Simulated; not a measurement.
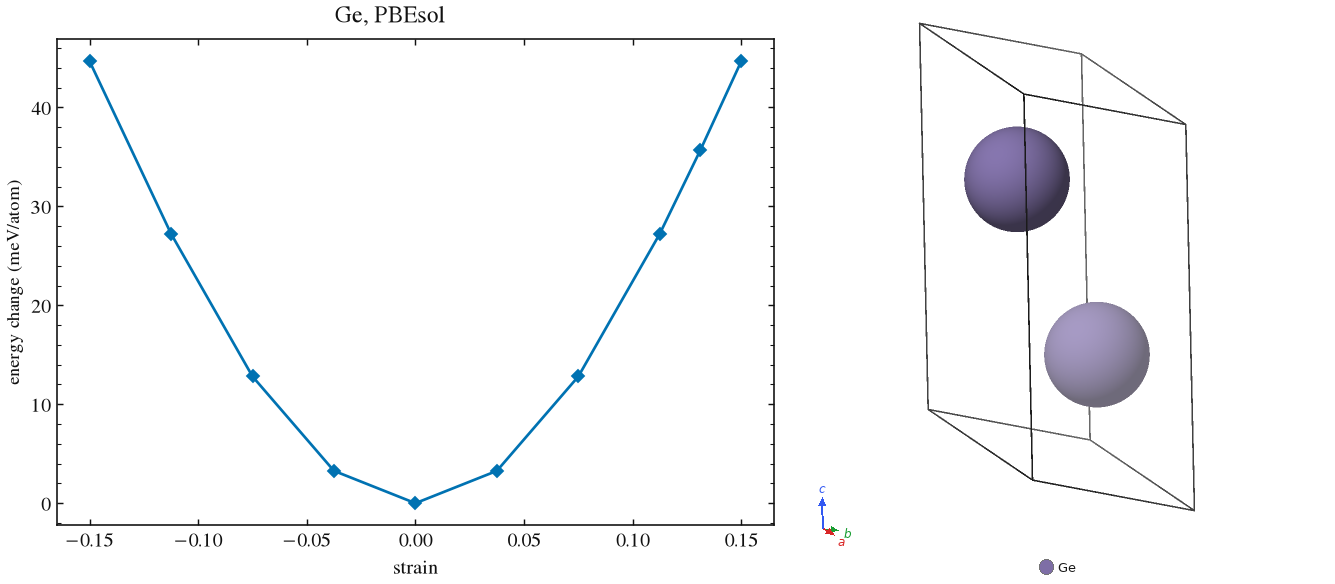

The plot gives the computed energy change against strain for Ge, space group Imma (No. 74). The cell is drawn beside the plot.

The given structure:
```yaml
crystal:
  lattice:
    - [-2.49590, 2.65086, 1.43695]
    - [2.49590, -2.65086, 1.43695]
    - [2.49590, 2.65086, -1.43695]
  atoms:
    - { symbol: Ge, position: [0.18594, 0.93594, 0.25000] }
    - { symbol: Ge, position: [0.81406, 0.06406, 0.75000] }
```

Computed with an electronic-structure code: homogeneous strain of a crystal along one Voigt pattern with engineering shear, fractional coordinates fixed, by plane-wave density functional theory with PAW datasets, free energies less that of the undisturbed cell, pressure positive in compression; scalar-relativistic. Level: PBEsol, no spin polarisation.

| setting | value |
| --- | --- |
| wave cutoff | 420 eV |
| k mesh | 20×20×20 |
| occupations | Gaussian |
| smearing width | 0.15 eV |
| k shift | (0, 0, 0) (mesh steps) |
| start | as given |
| strain pattern | (0, 0, 0, 1, 0, 0) (xx yy zz yz xz xy with engineering shear) |

The points at strain −0.1125, −0.0375, 0.075 and 0.15 follow from computed ones by symmetry.

From this curve and the settings, what does the calculation give for the tensile stress summed over the strain pattern and pressure at the same points?

The tensile stress summed over the strain pattern rises from −4.172 GPa at strain −0.1500 to 4.172 GPa at 0.1500, and changes sign near 0.000. The pressure goes from −1.500 GPa at strain −0.1500 to −1.500 GPa at 0.1500, not monotonically, with a low of −2.522 GPa at 0.0000.

| strain | tensile stress summed over the strain pattern (GPa) | pressure (GPa) |
| --- | --- | --- |
| −0.1500 | −4.172 | −1.500 |
| −0.1125 | −3.763 | −1.932 |
| −0.0750 | −2.843 | −2.260 |
| −0.0375 | −1.524 | −2.459 |
| 0.0000 | 0.000 | −2.522 |
| 0.0375 | 1.524 | −2.459 |
| 0.0750 | 2.843 | −2.260 |
| 0.1125 | 3.763 | −1.932 |
| 0.1312 | 4.053 | −1.729 |
| 0.1500 | 4.172 | −1.500 |

Caveats: reference crystal is not relaxed.

Time and hardware: 5 of the runs behind this (PBEsol single point; inputs of 2 atoms) took 84 s to 1.9 min of wall time each (median 1.7 min), on one thread of Intel Xeon Platinum 8259CL (Skylake/Cascade Lake). Launch command: `dft run input.yaml --threads 1 --pin off --max-ram 2560MiB --backend cpu --events-out ev --progress --plain --runs-dir out`. The hosts were shared with other jobs. The program was a development build.
